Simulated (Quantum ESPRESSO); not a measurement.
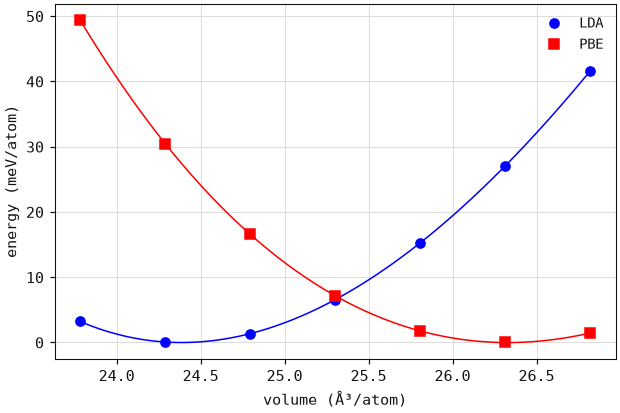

Computed with Quantum ESPRESSO 7.5: plane-wave DFT, no spin polarisation; energies at scaled volumes of the given cell, shape and fractions fixed, counted from the fit's minimum, third-order Birch-Murnaghan fit. All runs: no spin polarisation.

occupations Fermi–Dirac; smearing width 0.05 eV.

Energy against volume, with one curve for each functional, for CdGeAs₂ (space group I-42d).

Settings that differ: LDA: density cutoff 4900 eV, wave cutoff 612 eV, k mesh 5×5×5, potentials GBRV-1.5-LDA; PBE: density cutoff 6530 eV, wave cutoff 816 eV, k mesh 6×6×6, potentials SSSP-1.3-efficiency-PBE.

The fitted equilibrium volumes, smallest first, are LDA 24.386, PBE 26.329 Å³/atom. The fitted bulk moduli, smallest first, are PBE 53.2, LDA 65.8 GPa.

Note: the atomic fractions, and in a volume scan the shape, are frozen while scaling, which makes layered, chain and framework solids too stiff.

Time and hardware: 16 timed runs behind this (inputs of 8 atoms) took 1.7 to 31 min of wall time each (median 4.1 min), on 2 MPI ranks of Arm Neoverse V2. The hosts were shared with other jobs.
